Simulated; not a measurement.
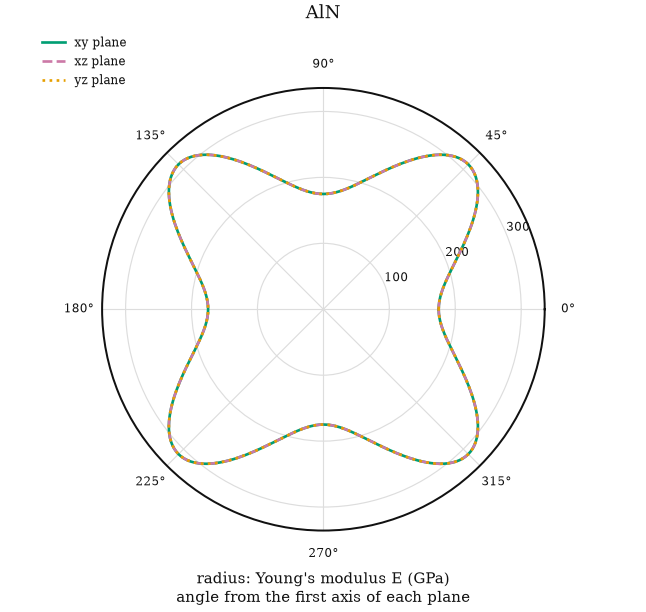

The plot gives the computed Young's modulus as a function of direction in the xy, xz and yz planes for AlN, space group F-43m (No. 216).

The given structure:
```xyz
2
Lattice="0.0000 2.1840 2.1840 2.1840 0.0000 2.1840 2.1840 2.1840 0.0000" Properties=species:S:1:pos:R:3 pbc="T T T"
Al    0.0000    0.0000    0.0000
N     1.0920    1.0920    1.0920
```

Computed with an electronic-structure code: plane-wave DFT, no spin polarisation; elastic constants in Voigt order on the axes of the given cell. Level: PBEsol.

k mesh 7×7×7; occupations fixed; potentials built-in PAW; wave cutoff 420 eV; density cutoff 1680 eV; program settings xc grid level 2, xc grid task forces.

> Between which limits does E lie over all directions?

Over all directions E runs from 175 to 419 GPa, a ratio of 2.4.

> What is E along the Cartesian axes and along their diagonal?

E is 175 GPa along x, y and z alike, and 419 GPa along the body diagonal x + y + z.

Time and hardware: the PBEsol elastic-constant run behind this (2 atoms in its input) took 9.8 s of wall time on 2 threads of Intel Xeon at 2.5 GHz (Skylake/Cascade Lake), with a peak memory of 0.32 GiB. The host was shared, and the program was a development build.
